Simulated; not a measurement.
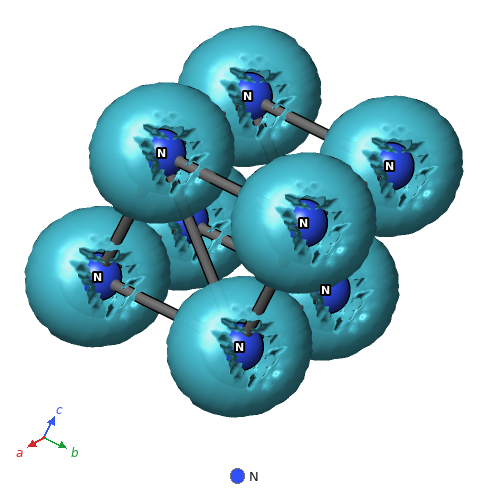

N. Isosurface of the ELF at 0.75 (cyan), seen at an oblique angle. Only the valence region is drawn (cores and ρ < 0.01 e/Å³ removed). Sticks mark near contacts.

Space group P-1; a cell that goes back to a database of computed crystals (as listed there, or changed since), not necessarily the ambient phase; computed pressure about −2 GPa in this cell; computed without spin polarisation.

Theory: DFT LDA, scalar-relativistic, plane waves, PAW.

In a PAW calculation such maps are meaningful between the atoms, not at the nuclei.

**Describe the localisation domains.**

The ELF exceeds this value in one region wrapped around N (its valence shell), counted in one cell of 1 atoms. Regions shared between cells count once. Profiles from the grid: N–N (1.95 Å): the ELF peaks at about 0.80 in the valence shell of N, 0.6 Å from its nucleus, and drops to about 0.40 between the two atoms. N–N (2.05 Å): the ELF peaks at about 0.80 in the valence shell of N, 0.6 Å from its nucleus, and drops to about 0.25 between the two atoms.

**Metal or insulator at this level of theory?**

It is gapless in this calculation (a metal or semimetal).

Cost: the LDA single point behind this needed 14 s of wall time on one thread of Arm Neoverse V2, with a peak memory of 0.45 GiB. Launch command: `dft run input.yaml --threads 1 --pin off --max-ram 2560MiB --backend cpu --events-out ev --progress --plain --runs-dir out`. The host was shared, and the program was a development build.
